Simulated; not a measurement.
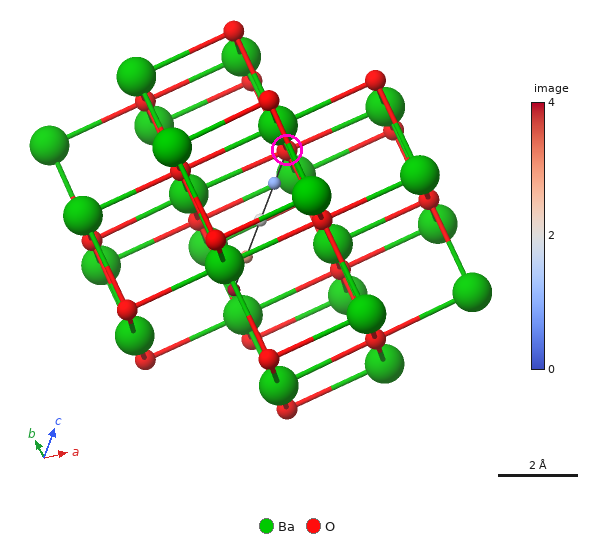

NEB run on a defect cell of composition Ba₈O₇ with an O vacancy (15 atoms in the cell). Images are numbered from 0 (start) to 4 (end). The start is drawn whole; smaller spheres mark the moving atoms (O) in the later images, joined by lines and coloured by the number of the image. Style: ball-and-stick. Shown: the atoms within 6.1 Å of the middle of the path, from a free direction. The moving atom is ringed, with any periodic copies. Bonds to atoms that aren't drawn are left out.

Computed with DFT, PAW plane waves, PBE.

Input
```yaml
crystal:
  lattice:
    - [0.0, 5.459222, 5.459222]
    - [5.459222, 0.0, 5.459222]
    - [5.459222, 5.459222, 0.0]
  atoms:
    - { symbol: Ba, position: [0.00329952, -0.00255861, -0.00119876] }
    - { symbol: O, position: [0.25105491, 0.25230929, 0.2507066] }
    - { symbol: Ba, position: [-0.01041935, -0.00155581, 0.50533419] }
    - { symbol: O, position: [0.24510687, 0.25329839, 0.74941648] }
    - { symbol: Ba, position: [-0.00586427, 0.50145524, -0.00091455] }
    - { symbol: O, position: [0.25173256, 0.74666148, 0.25343954] }
    - { symbol: Ba, position: [-0.00546757, 0.50075044, 0.50297853] }
    - { symbol: O, position: [0.24477516, 0.75183091, 0.75219734] }
    - { symbol: Ba, position: [0.49950702, -0.00149374, 0.0055592] }
    - { symbol: O, position: [0.75115184, 0.25163566, 0.24674504] }
    - { symbol: Ba, position: [0.49784563, -0.00159695, 0.50108321] }
    - { symbol: Ba, position: [0.49953278, 0.4980739, 0.00112177] }
    - { symbol: O, position: [0.74654815, 0.75078593, 0.25503965] }
    - { symbol: Ba, position: [0.5007003, 0.50034261, 0.49835878] }
    - { symbol: O, position: [0.75015589, 0.74977299, 0.74804691] }
kpoints:
  mp_grid: { grid: [2, 2, 2] }
magnetization:
  spin_polarized: false
scf:
  occupations: { method: cold, width: 0.15 }
hamiltonian:
  pseudopotentials: { kind: paw }
  xc: pbe
basis:
  ecutwfc: 420
neb:
  images: 3
  relax_end_points: true
  climbing: true
  f_tol: 0.1
  max_iterations: 40
  order_check: false
  final_atoms:
    - { symbol: Ba, position: [0.00329952, -0.00255861, -0.00119876] }
    - { symbol: O, position: [0.25105491, 0.25230929, 0.2507066] }
    - { symbol: Ba, position: [-0.01041935, -0.00155581, 0.50533419] }
    - { symbol: O, position: [0.24510687, 0.25329839, 0.74941648] }
    - { symbol: Ba, position: [-0.00586427, 0.50145524, -0.00091455] }
    - { symbol: O, position: [0.25173256, 0.74666148, 0.25343954] }
    - { symbol: Ba, position: [-0.00546757, 0.50075044, 0.50297853] }
    - { symbol: O, position: [0.24477516, 0.75183091, 0.75219734] }
    - { symbol: Ba, position: [0.49950702, -0.00149374, 0.0055592] }
    - { symbol: O, position: [0.75022237, 0.25576477, -0.25393306] }
    - { symbol: Ba, position: [0.49784563, -0.00159695, 0.50108321] }
    - { symbol: Ba, position: [0.49953278, 0.4980739, 0.00112177] }
    - { symbol: O, position: [0.74654815, 0.75078593, 0.25503965] }
    - { symbol: Ba, position: [0.5007003, 0.50034261, 0.49835878] }
    - { symbol: O, position: [0.75015589, 0.74977299, 0.74804691] }
```

Run as
```bash
dft run input.yaml --threads 4 --pin off --max-ram 8192MiB --backend cpu --events-out ev --progress --plain --runs-dir out
```

**Describe the path and its energy.**

It is a vacancy jump: a nearby atom moves into the empty site and leaves its own site empty. An O atom travels furthest, 3.86 Å from end to end, along −c, on a straight line. At the highest image its nearest neighbour (Ba) is 2.28 Å away, against 2.73 Å at the start, and the surrounding atoms stand up to 0.32 Å off the mean of their end positions. The barrier is about 1.81 eV in both directions, with image 2 at the top; the ends have the same energy. The band converged in 8 iterations. The largest component of the band force went from 4.6 to 0.06 eV/Å. The climbing image converged on the top of the path. Its curvatures weren't checked. The force threshold of 0.1 eV/Å is loose, so the barrier is approximate.

Limits of the set-up: the k-point mesh is coarse for a cell with partly filled bands; the periodic images lie only 7.7 Å apart, so the values are limited by the cell's size.

Cost: the run behind this (15 atoms in its input) took 2.1 min of wall time on 4 threads of Arm Neoverse V2, with a peak memory of 1.3 GiB. The host was shared, and the program was a development build.
